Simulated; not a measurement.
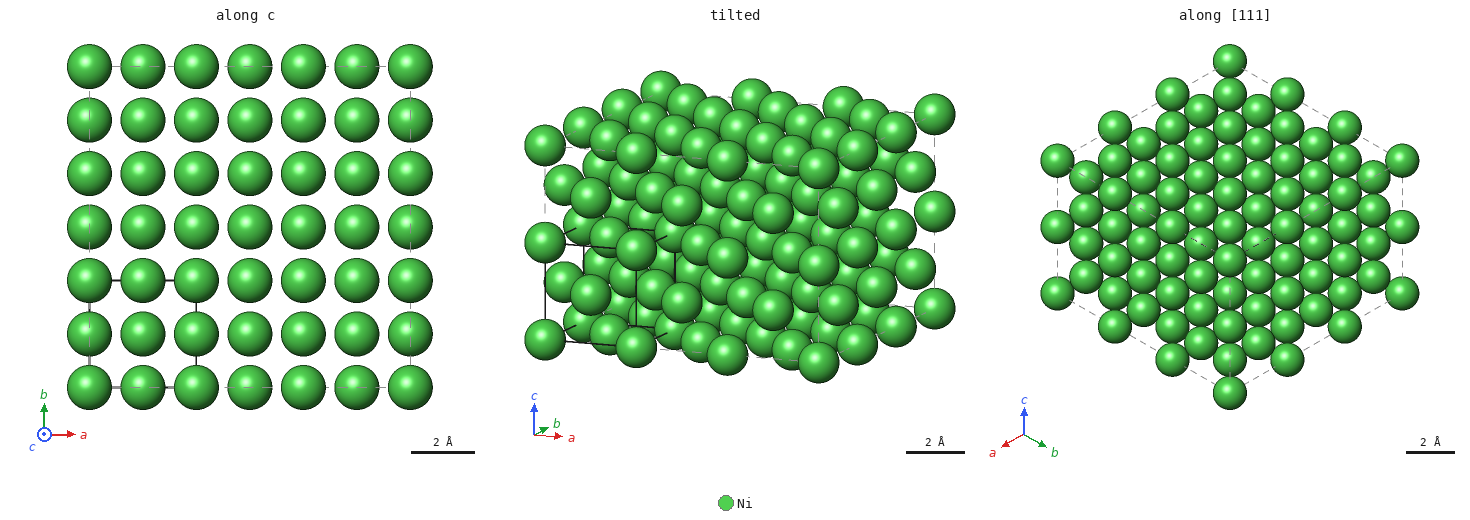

An orthographic spheres-only view of the structure, along the c axis, slightly off an axis and along [111]. One conventional unit cell is drawn solid; the view covers 3×3×2 cells. Cell: a = 3.430 Å, b = 3.430 Å, c = 3.430 Å, α = 90.00°, β = 90.00°, γ = 90.00°.

Notes on the structure:

The element is nickel. Space group Fm-3m (No. 225), lattice face-centred cubic. Among the common structure types it is face-centred cubic (Cu type). The cell holds four atoms. The coordination shell of Ni holds twelve Ni in a cuboctahedral arrangement at about 2.4 Å.

The structure comes from a structure as deposited in the Crystallography Open Database. The cell was then strained or its atoms displaced on purpose. It went into a calculation with the program.

At this level of theory the cell isn't at rest (compressed, at 19 GPa), so its distances can differ from those at equilibrium, the more so the softer the solid.

Run time: the PBE single point behind this needed 9.4 s of wall time on one thread of Arm Neoverse V2, with a peak memory of 0.35 GiB. The host was shared with other jobs. The program was a development build.
